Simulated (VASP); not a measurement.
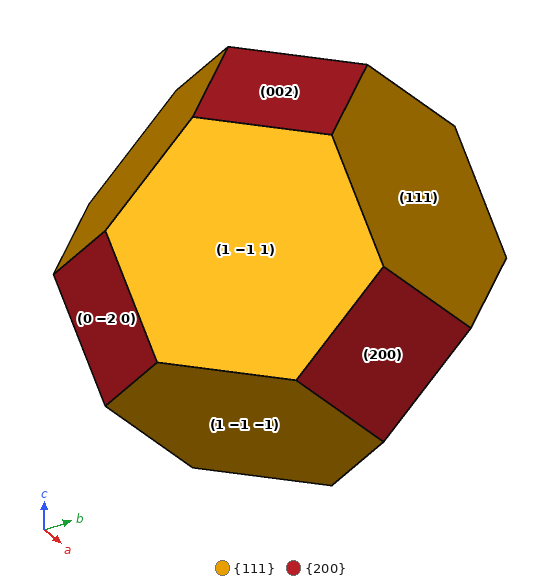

GaBi, space group F-43m (No. 216), a = 6.365 Å, b = 6.365 Å, c = 6.365 Å, α = 90.00°, β = 90.00°, γ = 90.00°. Crystal habit computed by the BFDH rule (growth rate of a face proportional to 1/d, systematic absences taken into account). This is a geometric estimate, not an energy calculation. Origin: a cell listed in the Materials Project, as set up for an electronic-structure calculation. Forms under 0.4 % of the area are left out. Forms are taken in the Laue class: a face and its opposite count as one form.

Question: Why is the form written {200} rather than {100}?

Answer: The reflection 100 is extinguished by the lattice centring of F-43m: equivalent layers repeat every d/2 = 3.183 Å, and the rule uses that shorter spacing.

Question: How many faces does the whole crystal have, by form?

Answer: 14 faces: 8 of {111} and 6 of {200}.

Question: Which form makes up most of the surface, and how much?

Answer: {111}, with 8 faces and about 78 % of the area; its spacing is d = 3.675 Å.

Cost: the PBE single point behind this (2 atoms in its input) took 20 s of wall time on one MPI rank of AMD EPYC 9R45 (Zen 5). Command: `mpirun -np 1 vasp_std > vasp.out`. The host was shared with other jobs, which can slow a run.
